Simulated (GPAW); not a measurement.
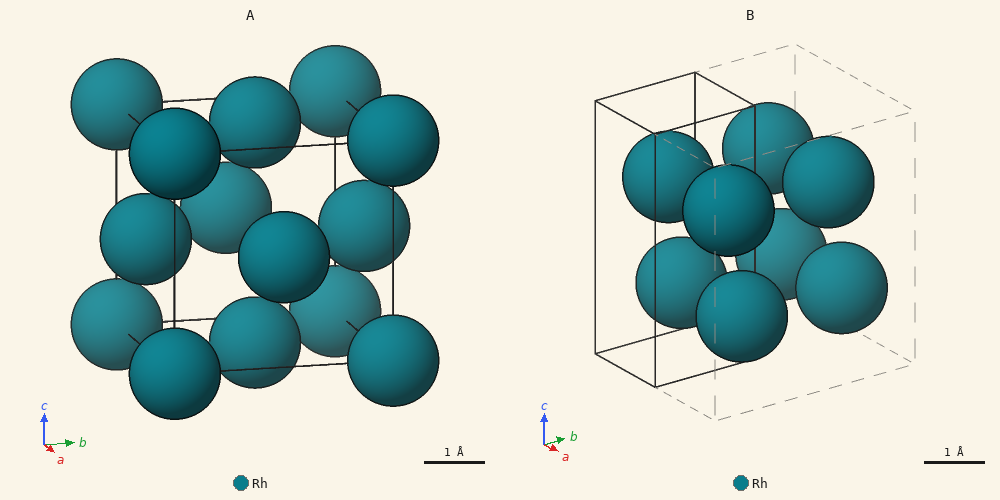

Two structures of Rh, each relaxed (cell and atoms) at zero pressure; conventional cells in solid outline, small ones repeated, each panel with its own scale. Alike in all runs: GPAW 26.7.0; functional PBEsol; potentials PAW data sets generated in the run's folder for this functional; cutoff 600 eV; occupations fermi-dirac, width 0.05 eV; no spin polarisation; no spin-orbit coupling.

Give the type and space group of each panel.

A: face-centred cubic (Cu type), Fm-3m; B: hexagonal close-packed (Mg type), P6₃/mmc.

Rank them by energy, lowest first.

A, then B (+69 meV/atom), static energies at zero smearing.

Collect the results in a table.

| panel | space group | E − E(lowest) (meV/atom) | volume (Å³/atom) |
| --- | --- | --- | --- |
| A | Fm-3m | 0 | 13.6 |
| B | P6₃/mmc | 69 | 13.7 |

The starts are database entries or structure types tried for this composition, and the most stable form need not be among them.

Caveat: the grids may change between steps.

Run times: of two timed runs behind this (PBEsol cell relaxation), the shorter took 28 s of wall time and the longer 66 s, on one thread of Intel Xeon Platinum 8488C (Sapphire Rapids). The hosts were shared with other jobs, which can slow a run.
